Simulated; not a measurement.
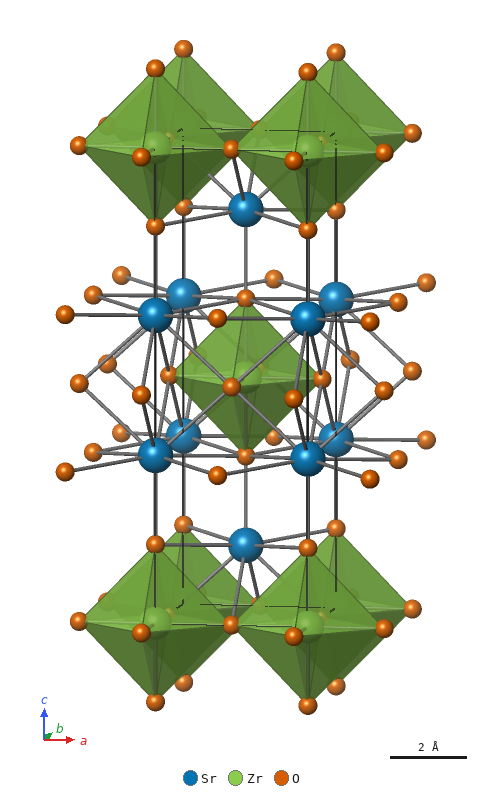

This polyhedral model is shown slightly off an axis. Thin lines show the conventional unit cell, with boundary atoms drawn in all their periodic places. A few atoms beyond the faces are included.

Sr2ZrO4, K₂NiF₄ type, space group I4/mmm (No. 139), a = 4.121 Å, b = 4.121 Å, c = 12.752 Å, α = 90.00°, β = 90.00°, γ = 90.00°. The model was built from a structure listed in the Materials Project. Earlier steps of the study, as a rule a relaxation of our own, may have changed the cell and positions, so they can lie some per cent off the listed ones. It was run through an electronic-structure code as a DFT input.

This one geometry was computed with an electronic-structure code (DFT, plane waves, PAW) at five levels of theory: r2SCAN, PBE with spin-orbit coupling, PBE, PBE0 and HSE06. It was relaxed beforehand with r2SCAN.

Q: Which level gives the highest pressure at this volume, and what does that say about its equilibrium volume?

A: Highest: PBE with spin-orbit coupling (2.4 GPa) and PBE (2.4 GPa), which points to the largest equilibrium volume. Lowest, with the smallest volume: PBE0 (-0.9 GPa) and HSE06 (-0.9 GPa). Levels within 0.5 GPa of each other can't be told apart.

Q: How does the band gap change with the level of theory?

A: PBE with spin-orbit coupling: a gap of 3.25 eV, indirect; PBE: a gap of 3.25 eV, indirect; r2SCAN: a gap of 3.77 eV, indirect; HSE06: a gap of 4.73 eV, indirect; PBE0: a gap of 5.49 eV, indirect.

Q: Collect the results in a table.

A:
| level | cutoff (eV) | k-mesh of the run's cell | gap (eV) | pressure (GPa) |
| --- | --- | --- | --- | --- |
| r2SCAN | 500 | 8×8×8 | 3.77 | 0.0 |
| PBE with spin-orbit coupling | 420 | 8×8×8 | 3.25 | 2.4 |
| PBE | 420 | 8×8×8 | 3.25 | 2.4 |
| PBE0 | 420 | 6×6×6 | 5.49 | -0.9 |
| HSE06 | 420 | 6×6×6 | 4.73 | -0.9 |

Gaps are taken on the k-mesh, the band path or extra points of each run.

Cost: 5 timed runs behind this (inputs of 7 atoms) needed 7.8 s to 5.3 min of wall time each (median 42 s), on 4 threads of Arm Neoverse V1. For example: PBE band structure, 7.8 s; r2SCAN single point, 14 s; PBE0 single point, 5.1 min; HSE06 single point, 5.3 min. Launch command: `dft run input.yaml --threads 4 --pin off --max-ram 5529MiB --backend cpu --events-out ev --progress --plain --runs-dir out`. This isn't a like-for-like benchmark. The hosts were shared, and the program was a development build.
